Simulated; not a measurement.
Take the following structure.

```yaml
crystal:
  lattice:
    - [3.23535, 0.00000, 0.00000]
    - [-1.61768, 2.80190, 0.00000]
    - [0.00000, 0.00000, 5.21091]
  atoms:
    - { symbol: Zn, position: [0.33333, 0.66667, 0.49966] }
    - { symbol: Zn, position: [0.66667, 0.33333, 0.99966] }
    - { symbol: O, position: [0.66667, 0.33333, 0.37935] }
    - { symbol: O, position: [0.33333, 0.66667, 0.87935] }
```

What crystal do these data define?

The solid is ZnO. The atoms follow space group P6_3mc (No. 186); the Bravais lattice is primitive hexagonal. Type of structure: wurtzite. Atoms per cell: 4 (2 Zn, 2 O). The polyhedra are ZnO4 tetrahedra; they share corners. Zn is coordinated by four O in a tetrahedral arrangement at 1.97 to 1.98 Å. Each O is bonded to four Zn in a tetrahedral arrangement at 1.97 to 1.98 Å. The bonds build a three-dimensional framework.

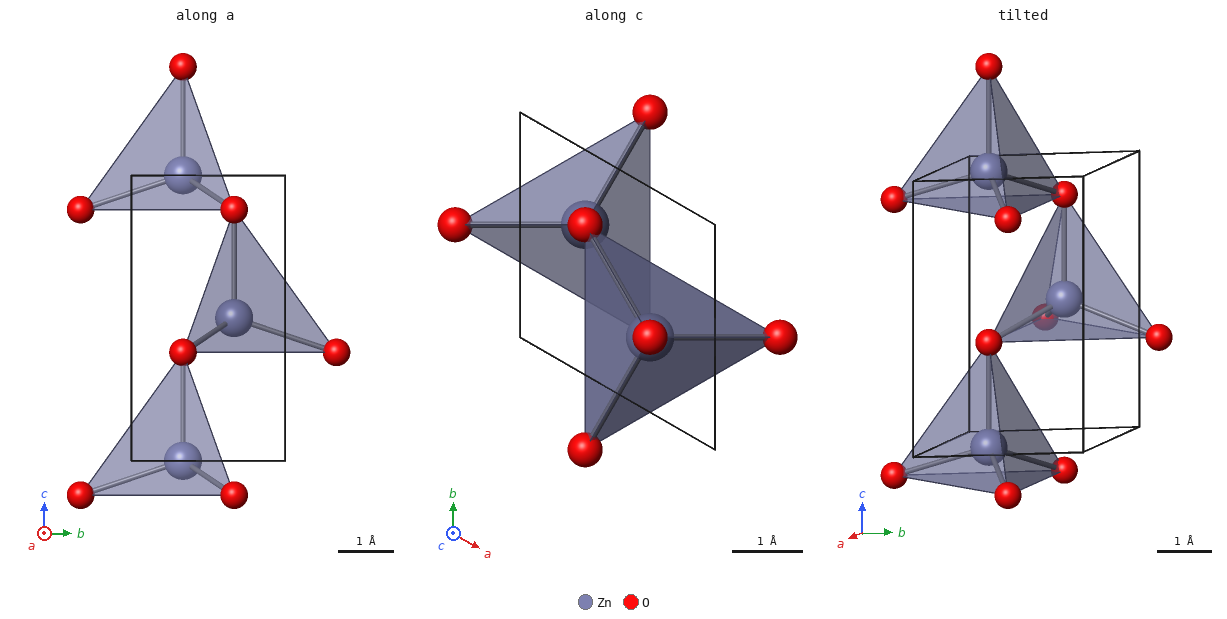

Polyhedral drawing of the structure, looking along the a axis, along the c axis and slightly off an axis. The wireframe shows the conventional unit cell. A few atoms beyond the faces are included.

Its origin is a measured structure from the Crystallography Open Database. Earlier steps of the study may have refined or changed the cell and positions. The program was used for an electronic-structure calculation on it.
